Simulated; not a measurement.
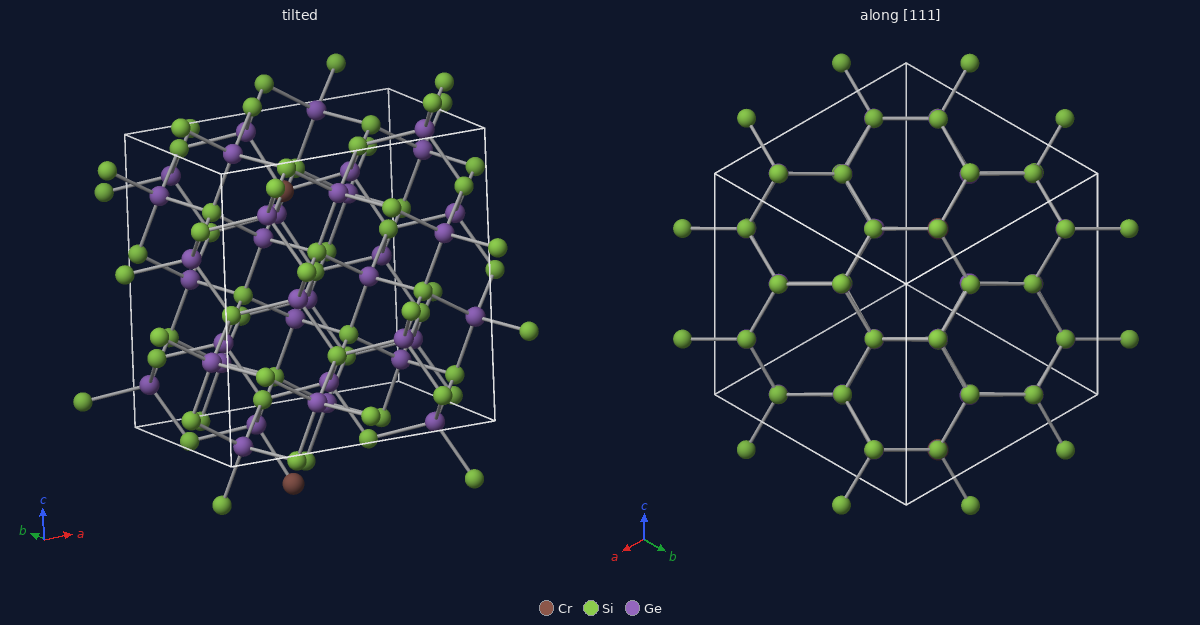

Ball-and-stick model, viewed slightly off an axis and along [111]. Thin lines show the simulation cell, with boundary atoms drawn in all their periodic places. A few atoms beyond the faces are included.

Describe this structure.

The formula is CrSi$_{23}$Ge$_{24}$. The space group is R3 (No. 146); the lattice is rhombohedral (trigonal R). In the cell are 1 Cr, 23 Si, 24 Ge, which makes 1 formula unit. The neighbours of Cr are four Ge in a distorted tetrahedral arrangement. Each Si has four Ge in a tetrahedral arrangement. With all contacts inside bonding distance counted, the coordination numbers are Ge 4. The bonds build a three-dimensional framework.

The cell started as a structure listed in the Materials Project, repeated into a supercell with a point defect put in. The atoms were relaxed in a fixed cell with the program, DFT PBE, scalar-relativistic, plane waves, PAW.

Time and hardware: a run of the PBE relaxation behind this (48 atoms in its input) needed 2.1 min of wall time on 4 threads of Intel Xeon Platinum 8259CL (Skylake/Cascade Lake), with a peak memory of 5.2 GiB. The host was shared, and the program was a development build.
